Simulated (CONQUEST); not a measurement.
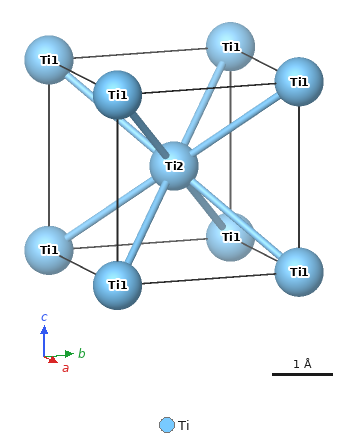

The input geometry (ball-and-stick view of the cell of the calculation, seen slightly off an axis; atoms are numbered from 1 in the order of the input). Near neighbours in the crystal (not all of them lie inside the picture): Ti has 8 Ti at 2.84 Å.

Molecular dynamics of Ti (part 1 of 2)

Ti (2 atoms in the cell), computed with Kohn-Sham DFT of a periodic cell, B86bPBE, PseudoDojo NC PBE, no spin polarisation (CONQUEST 1.3).

The structure derives from an entry of the Crystallography Open Database.

### Log
```
Simulation cell dimensions:     6.2021 a0 x     6.2021 a0 x     6.2021 a0

      Atomic coordinates (a0)
         Atom         X         Y         Z  Species
            1    0.0000    0.0000    0.0000        1
            2    3.1010    3.1010    3.1010        1

         Monkhorst-Pack mesh:   5 x   5 x   5 gamma-centred
        This calculation includes non-local pseudopotentials,
         with a maximum core radius of      8.22691935

    Job title: Ti
    Job to be run: NVE MD run for    10 steps
      Initial ion temperature:   100.000K

    Ground state search:
      Support functions represented with PAO basis
      1:1 PAO to SF mapping
      Non-spin-polarised electrons
      Solving for the K matrix using diagonalisation
      Using Fermi-Dirac smearing

    Integration grid size:     32 x   32 x   32

    Integration grid spacing:  0.194 a0 x 0.194 a0 x 0.194 a0

    Number of species:  1
    --------------------------------------------------------
    |   #  mass (au)  Charge (e)  SF Rad (a0)  NSF  Label  |
    --------------------------------------------------------
    |   1     47.880      12.000        8.528   13  Ti     |
    --------------------------------------------------------
          SCF tolerance:                 0.00001000
          SCF iterations:               100

    LibXC version:  6. 2. 2
    Using the GGA functional Becke 86 with modified gradient correction
    Using the GGA functional Perdew, Burke & Ernzerhof

           radial cut-off to be used is taken to be max PAO cut-off radius for this species:    8.226919

           greatest ang. mom. for making density from PAOs:  2
    Minimum blocs/proc is      512. Maximum blocs/proc is      512
    set_atom_dens: In set_atomic_density, electrons :      24.000000000000
 matrix_size & matrix_size_padH =           26          26

    Screened ion int: energy:     -91.549409686681 Ha

    md_run: starting MD run with     10 steps
    init_md: MD ensemble is nve
    init_vel: initial kinetic energy is     100.000 K
    init_thermo: starting
    init_thermo: Thermostat type: none
    init_thermo: Extended system: F
    init_baro:Barostat type:   none
    init_baro:Extended system: F
      PulayMixSC: Starting Pulay mixing, A_up =  0.500 A_dn =  0.500
      PulayMixSC: Spin non-polarised calculation.
          Harris-Foulkes Energy            :      -118.742206965316214 Ha
          Free Energy (E-TS)               :      -118.742378690828019 Ha
      PulayMixSC: Pulay iteration     1 residual:              0.20146E-02
          Harris-Foulkes Energy            :      -118.736910545842306 Ha
          Free Energy (E-TS)               :      -118.737287427417940 Ha
      PulayMixSC: Pulay iteration     2 residual:              0.31703E-03
          Harris-Foulkes Energy            :      -118.736939240396424 Ha
          Free Energy (E-TS)               :      -118.737318003901109 Ha
      PulayMixSC: Pulay iteration     3 residual:              0.16290E-03
          Harris-Foulkes Energy            :      -118.736949283896379 Ha
          Free Energy (E-TS)               :      -118.737327957863741 Ha
      PulayMixSC: Pulay iteration     4 residual:              0.19469E-05
      PulayMixSC: Reached SCF tolerance of  0.19469E-05 after      4 iterations
      | Number of electrons      =        24.000025
      | GS Energy as E-(1/2)TS   =      -118.737138620880060 Ha
      | Free Energy as E-TS      =      -118.737327957863741 Ha
      |* Harris-Foulkes energy   =      -118.736949283896379 Ha
      |* DFT total energy        =      -118.736949281858926 Ha

      force: Maximum force :        0.00000000(Ha/a0) on atom         1 in z direction
      force: Force Residual:        0.00000000 Ha/a0
      force: Total stress:         -3.21871787    -3.21871787    -3.21871787 GPa
      force: Average pressure:      3.21871787 GPa

      get_E_and_F: Change in energy during last step of electronic optimisation: -0.10043E-04

    MD step:      0 KE:         0.00095003 Ha IntEnergy:        -118.73694928 Ha TotalEnergy:        -118.73599925 Ha
    Ionic temperature       :    100.00000000 K
    write_md_data: starting

    md_run: iteration     1
    integrate_pt: first call
    update_pos_and_box: starting

    Screened ion int: energy:     -91.549390911246 Ha

      PulayMixSC: Starting Pulay mixing, A_up =  0.500 A_dn =  0.500
      PulayMixSC: Spin non-polarised calculation.
          Harris-Foulkes Energy            :      -118.736948750672369 Ha
          Free Energy (E-TS)               :      -118.737327615939620 Ha
      PulayMixSC: Pulay iteration     1 residual:              0.16251E-04
          Harris-Foulkes Energy            :      -118.736948728760268 Ha
          Free Energy (E-TS)               :      -118.737327525722165 Ha
      PulayMixSC: Pulay iteration     2 residual:              0.48839E-05
      PulayMixSC: Reached SCF tolerance of  0.48839E-05 after      2 iterations
      | Number of electrons      =        24.000011
      | GS Energy as E-(1/2)TS   =      -118.737138127241224 Ha
      | Free Energy as E-TS      =      -118.737327525722165 Ha
      |* Harris-Foulkes energy   =      -118.736948728760268 Ha
      |* DFT total energy        =      -118.736948714116409 Ha

      force: Maximum force :        0.00019805(Ha/a0) on atom         1 in z direction
      force: Force Residual:        0.00028939 Ha/a0
      force: Total stress:         -3.28232023    -3.26932915    -3.28244762 GPa
      force: Average pressure:      3.27803233 GPa

      get_E_and_F: Change in energy during last step of electronic optimisation:  0.21912E-07
    integrate_pt: second call

    MD step:      1 KE:         0.00095128 Ha IntEnergy:        -118.73694873 Ha TotalEnergy:        -118.73599745 Ha
    Ionic temperature       :    100.13141766 K
    Maximum force:               0.00019805 Ha/a0
    Force Residual:              0.00028939 Ha/a0
    Energy change:               0.00000056 Ha
    Conserved quantity H'   :   -118.73599745 Ha
    Components of conserved quantity
    Kinetic energy          :      0.00095128 Ha
    Potential energy        :   -118.73694873 Ha

      Simulation cell dimensions:     6.2021 a0 x     6.2021 a0 x     6.2021 a0

      Atomic coordinates (a0)
         Atom         X         Y         Z  Species
            1    6.1992    6.2007    6.1991        1
            2    3.1039    3.1024    3.1040        1
    get_T_and_KE: KE:     0.000951 Ha
    get_T_and_KE: T:    100.131418 K
    get_P_and_stress:  P:     3.356242 GPa
    get_P_and_stress: PV:     0.000000 Ha
    write_md_data: starting

    md_run: iteration     2
    integrate_pt: first call
    update_pos_and_box: starting

    Screened ion int: energy:     -91.549334484738 Ha

      PulayMixSC: Starting Pulay mixing, A_up =  0.500 A_dn =  0.500
      PulayMixSC: Spin non-polarised calculation.
          Harris-Foulkes Energy            :      -118.736941135626751 Ha
          Free Energy (E-TS)               :      -118.737320154569616 Ha
      PulayMixSC: Pulay iteration     1 residual:              0.14431E-04
          Harris-Foulkes Energy            :      -118.736940947447394 Ha
          Free Energy (E-TS)               :      -118.737319952734779 Ha
      PulayMixSC: Pulay iteration     2 residual:              0.45032E-05
      PulayMixSC: Reached SCF tolerance of  0.45032E-05 after      2 iterations
      | Number of electrons      =        24.000011
      | GS Energy as E-(1/2)TS   =      -118.737130450091087 Ha
      | Free Energy as E-TS      =      -118.737319952734779 Ha
      |* Harris-Foulkes energy   =      -118.736940947447394 Ha
      |* DFT total energy        =      -118.736940936180872 Ha

      force: Maximum force :        0.00029755(Ha/a0) on atom         2 in z direction
      force: Force Residual:        0.00043078 Ha/a0
      force: Total stress:         -3.24674071    -3.25516625    -3.24298802 GPa
      force: Average pressure:      3.24829833 GPa

      get_E_and_F: Change in energy during last step of electronic optimisation:  0.18818E-06
    integrate_pt: second call

    MD step:      2 KE:         0.00095067 Ha IntEnergy:        -118.73694095 Ha TotalEnergy:        -118.73599028 Ha
    Ionic temperature       :    100.06722071 K
    Maximum force:               0.00029755 Ha/a0
    Force Residual:              0.00043078 Ha/a0
    Energy change:               0.00000778 Ha
    Conserved quantity H'   :   -118.73599028 Ha
    Components of conserved quantity
    Kinetic energy          :      0.00095067 Ha
    Potential energy        :   -118.73694095 Ha

      Simulation cell dimensions:     6.2021 a0 x     6.2021 a0 x     6.2021 a0

      Atomic coordinates (a0)
         Atom         X         Y         Z  Species
            1    6.1964    6.1994    6.1962        1
            2    3.1067    3.1038    3.1069        1
    get_T_and_KE: KE:     0.000951 Ha
    get_T_and_KE: T:    100.067221 K
    get_P_and_stress:  P:     3.326458 GPa
    get_P_and_stress: PV:     0.000000 Ha
    write_md_data: starting

    md_run: iteration     3
    integrate_pt: first call
    update_pos_and_box: starting

    Screened ion int: energy:     -91.549240623018 Ha

      PulayMixSC: Starting Pulay mixing, A_up =  0.500 A_dn =  0.500
      PulayMixSC: Spin non-polarised calculation.
          Harris-Foulkes Energy            :      -118.736930712692242 Ha
          Free Energy (E-TS)               :      -118.737310079837599 Ha
      PulayMixSC: Pulay iteration     1 residual:              0.14607E-04
          Harris-Foulkes Energy            :      -118.736930457994887 Ha
          Free Energy (E-TS)               :      -118.737309805855759 Ha
      PulayMixSC: Pulay iteration     2 residual:              0.45444E-05
      PulayMixSC: Reached SCF tolerance of  0.45444E-05 after      2 iterations
      | Number of electrons      =        24.000012
      | GS Energy as E-(1/2)TS   =      -118.737120131925323 Ha
      | Free Energy as E-TS      =      -118.737309805855759 Ha
      |* Harris-Foulkes energy   =      -118.736930457994887 Ha
      |* DFT total energy        =      -118.736930446437540 Ha

      force: Maximum force :        0.00045703(Ha/a0) on atom         2 in z direction
      force: Force Residual:        0.00066727 Ha/a0
      force: Total stress:         -3.22309159    -3.25147102    -3.22171234 GPa
      force: Average pressure:      3.23209165 GPa

      get_E_and_F: Change in energy during last step of electronic optimisation:  0.25470E-06
    integrate_pt: second call

    MD step:      3 KE:         0.00094594 Ha IntEnergy:        -118.73693046 Ha TotalEnergy:        -118.73598452 Ha
    Ionic temperature       :     99.56919249 K
    Maximum force:               0.00045703 Ha/a0
    Force Residual:              0.00066727 Ha/a0
    Energy change:               0.00001049 Ha
    Conserved quantity H'   :   -118.73598452 Ha
    Components of conserved quantity
    Kinetic energy          :      0.00094594 Ha
    Potential energy        :   -118.73693046 Ha

      Simulation cell dimensions:     6.2021 a0 x     6.2021 a0 x     6.2021 a0

      Atomic coordinates (a0)
         Atom         X         Y         Z  Species
            1    6.1936    6.1980    6.1932        1
            2    3.1096    3.1051    3.1099        1
    get_T_and_KE: KE:     0.000946 Ha
    get_T_and_KE: T:     99.569192 K
    get_P_and_stress:  P:     3.309862 GPa
    get_P_and_stress: PV:     0.000000 Ha
    write_md_data: starting

    md_run: iteration     4
    integrate_pt: first call
    update_pos_and_box: starting

    Screened ion int: energy:     -91.549109700034 Ha

      PulayMixSC: Starting Pulay mixing, A_up =  0.500 A_dn =  0.500
      PulayMixSC: Spin non-polarised calculation.
          Harris-Foulkes Energy            :      -118.736917112424550 Ha
          Free Energy (E-TS)               :      -118.737296976744176 Ha
      PulayMixSC: Pulay iteration     1 residual:              0.14532E-04
          Harris-Foulkes Energy            :      -118.736916674533489 Ha
          Free Energy (E-TS)               :      -118.737296511858659 Ha
      PulayMixSC: Pulay iteration     2 residual:              0.45329E-05
      PulayMixSC: Reached SCF tolerance of  0.45329E-05 after      2 iterations
      | Number of electrons      =        24.000012
      | GS Energy as E-(1/2)TS   =      -118.737106593196074 Ha
      | Free Energy as E-TS      =      -118.737296511858659 Ha
      |* Harris-Foulkes energy   =      -118.736916674533489 Ha
      |* DFT total energy        =      -118.736916663143916 Ha

      force: Maximum force :        0.00068291(Ha/a0) on atom         2 in z direction
      force: Force Residual:        0.00099735 Ha/a0
      force: Total stress:         -3.21081154    -3.22426883    -3.21193305 GPa
      force: Average pressure:      3.21567114 GPa

      get_E_and_F: Change in energy during last step of electronic optimisation:  0.43789E-06
    integrate_pt: second call

    MD step:      4 KE:         0.00093879 Ha IntEnergy:        -118.73691667 Ha TotalEnergy:        -118.73597789 Ha
    Ionic temperature       :     98.81651633 K
    Maximum force:               0.00068291 Ha/a0
    Force Residual:              0.00099735 Ha/a0
    Energy change:               0.00001378 Ha
    Conserved quantity H'   :   -118.73597789 Ha
    Components of conserved quantity
    Kinetic energy          :      0.00093879 Ha
    Potential energy        :   -118.73691667 Ha

      Simulation cell dimensions:     6.2021 a0 x     6.2021 a0 x     6.2021 a0

      Atomic coordinates (a0)
         Atom         X         Y         Z  Species
            1    6.1907    6.1966    6.1903        1
            2    3.1124    3.1065    3.1128        1
    get_T_and_KE: KE:     0.000939 Ha
    get_T_and_KE: T:     98.816516 K
    get_P_and_stress:  P:     3.292854 GPa
    get_P_and_stress: PV:     0.000000 Ha
    write_md_data: starting

    md_run: iteration     5
    integrate_pt: first call
    update_pos_and_box: starting

    Screened ion int: energy:     -91.548942326421 Ha

      PulayMixSC: Starting Pulay mixing, A_up =  0.500 A_dn =  0.500
      PulayMixSC: Spin non-polarised calculation.
          Harris-Foulkes Energy            :      -118.736900428777716 Ha
          Free Energy (E-TS)               :      -118.737280929896272 Ha
      PulayMixSC: Pulay iteration     1 residual:              0.14472E-04
          Harris-Foulkes Energy            :      -118.736900207141673 Ha
          Free Energy (E-TS)               :      -118.737280671652471 Ha
      PulayMixSC: Pulay iteration     2 residual:              0.47065E-05
      PulayMixSC: Reached SCF tolerance of  0.47065E-05 after      2 iterations
      | Number of electrons      =        24.000013
      | GS Energy as E-(1/2)TS   =      -118.737090439397079 Ha
      | Free Energy as E-TS      =      -118.737280671652471 Ha
      |* Harris-Foulkes energy   =      -118.736900207141673 Ha
      |* DFT total energy        =      -118.736900188250132 Ha

      force: Maximum force :        0.00102349(Ha/a0) on atom         2 in z direction
      force: Force Residual:        0.00149468 Ha/a0
      force: Total stress:         -3.22874721    -3.23297851    -3.22832297 GPa
      force: Average pressure:      3.23001623 GPa

      get_E_and_F: Change in energy during last step of electronic optimisation:  0.22164E-06
    integrate_pt: second call

    MD step:      5 KE:         0.00092813 Ha IntEnergy:        -118.73690021 Ha TotalEnergy:        -118.73597208 Ha
    Ionic temperature       :     97.69505104 K
    Maximum force:               0.00102349 Ha/a0
    Force Residual:              0.00149468 Ha/a0
    Energy change:               0.00001647 Ha
    Conserved quantity H'   :   -118.73597208 Ha
    Components of conserved quantity
    Kinetic energy          :      0.00092813 Ha
    Potential energy        :   -118.73690021 Ha

      Simulation cell dimensions:     6.2021 a0 x     6.2021 a0 x     6.2021 a0

      Atomic coordinates (a0)
         Atom         X         Y         Z  Species
            1    6.1879    6.1953    6.1874        1
            2    3.1152    3.1078    3.1158        1
    get_T_and_KE: KE:     0.000928 Ha
    get_T_and_KE: T:     97.695051 K
    get_P_and_stress:  P:     3.306323 GPa
    get_P_and_stress: PV:     0.000000 Ha
    write_md_data: starting

    md_run: iteration     6
    integrate_pt: first call
    update_pos_and_box: starting

    Screened ion int: energy:     -91.548739502158 Ha

      PulayMixSC: Starting Pulay mixing, A_up =  0.500 A_dn =  0.500
      PulayMixSC: Spin non-polarised calculation.
          Harris-Foulkes Energy            :      -118.736878572330198 Ha
          Free Energy (E-TS)               :      -118.737259859544778 Ha
      PulayMixSC: Pulay iteration     1 residual:              0.18124E-04
          Harris-Foulkes Energy            :      -118.736879996032570 Ha
          Free Energy (E-TS)               :      -118.737261238159164 Ha
      PulayMixSC: Pulay iteration     2 residual:              0.41896E-04
          Harris-Foulkes Energy            :      -118.736878892931884 Ha
          Free Energy (E-TS)               :      -118.737260130412395 Ha
      PulayMixSC: Pulay iteration     3 residual:              0.93073E-05
      PulayMixSC: Reached SCF tolerance of  0.93073E-05 after      3 iterations
      | Number of electrons      =        24.000015
      | GS Energy as E-(1/2)TS   =      -118.737069511672146 Ha
      | Free Energy as E-TS      =      -118.737260130412395 Ha
      |* Harris-Foulkes energy   =      -118.736878892931884 Ha
      |* DFT total energy        =      -118.736878554307538 Ha

      force: Maximum force :        0.00146907(Ha/a0) on atom         1 in z direction
      force: Force Residual:        0.00213883 Ha/a0
      force: Total stress:         -3.20946099    -3.21080899    -3.20487707 GPa
      force: Average pressure:      3.20838235 GPa

      get_E_and_F: Change in energy during last step of electronic optimisation:  0.11031E-05
    integrate_pt: second call

    MD step:      6 KE:         0.00091271 Ha IntEnergy:        -118.73687889 Ha TotalEnergy:        -118.73596619 Ha
    Ionic temperature       :     96.07135423 K
    Maximum force:               0.00146907 Ha/a0
    Force Residual:              0.00213883 Ha/a0
    Energy change:               0.00002131 Ha
    Conserved quantity H'   :   -118.73596619 Ha
    Components of conserved quantity
    Kinetic energy          :      0.00091271 Ha
    Potential energy        :   -118.73687889 Ha

      Simulation cell dimensions:     6.2021 a0 x     6.2021 a0 x     6.2021 a0

      Atomic coordinates (a0)
         Atom         X         Y         Z  Species
            1    6.1851    6.1940    6.1845        1
            2    3.1180    3.1092    3.1187        1
    get_T_and_KE: KE:     0.000913 Ha
    get_T_and_KE: T:     96.071354 K
    get_P_and_stress:  P:     3.283421 GPa
    get_P_and_stress: PV:     0.000000 Ha
    write_md_data: starting

    md_run: iteration     7
    integrate_pt: first call
    update_pos_and_box: starting

    Screened ion int: energy:     -91.548502729166 Ha
```

Launch command: `Conquest`.
